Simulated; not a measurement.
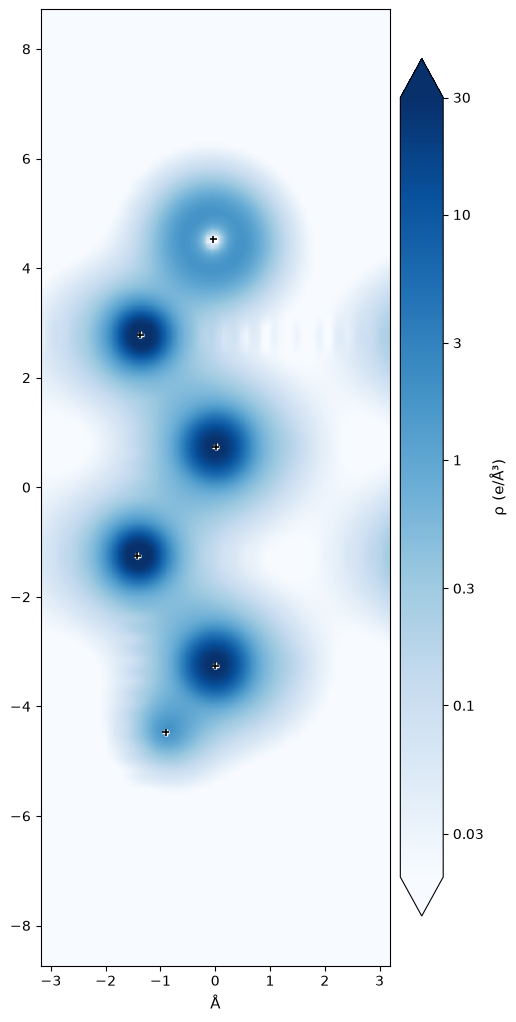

The valence electron density on a plane through atoms (crosses mark nuclei in the plane).

Method: DFT PBE+D3(BJ), scalar-relativistic, plane waves, PAW.

Candidates:
A. Ga4As4H3Cl (slab), a = 8.03 Å, b = 5.68 Å, c = 25.06 Å, α = 90.00°, β = 90.00°, γ = 90.00°. Relaxed with some atoms or directions held in place (force components of up to 0.5 eV/Å remain).
B. Si3N4, a = 7.62 Å, b = 7.62 Å, c = 2.91 Å, α = 90.00°, β = 90.00°, γ = 120.00°. Space group P6₃/m.
C. Ti (slab), a = 4.52 Å, b = 4.52 Å, c = 23.46 Å, α = 90.00°, β = 90.00°, γ = 120.00°. Relaxed with some atoms or directions held in place (force components of up to 1.5 eV/Å remain); computed without spin polarisation.

Question: Which candidate gave the map?

Answer: Candidate A: Ga4As4H3Cl on the (100) plane of the calculation cell, a cut from vacuum to vacuum, which holds As, Ga, H and Cl. As–H (1.52 Å): ρ at the midpoint is about 1.4 e/Å³. Ga–Cl (2.19 Å): the density is about 0.68 e/Å³ at the midpoint.

Wall-clock times: PBE+D3(BJ) cell relaxation (14 atoms), 19 s; PBE+D3(BJ) relaxation (2 runs, 8 to 24 atoms), 28 to 48 s each. They ran on 4 threads of Intel Xeon 6975P-C (Granite Rapids). This isn't a like-for-like benchmark. The hosts were shared, so the times are rough. The program was a development build.
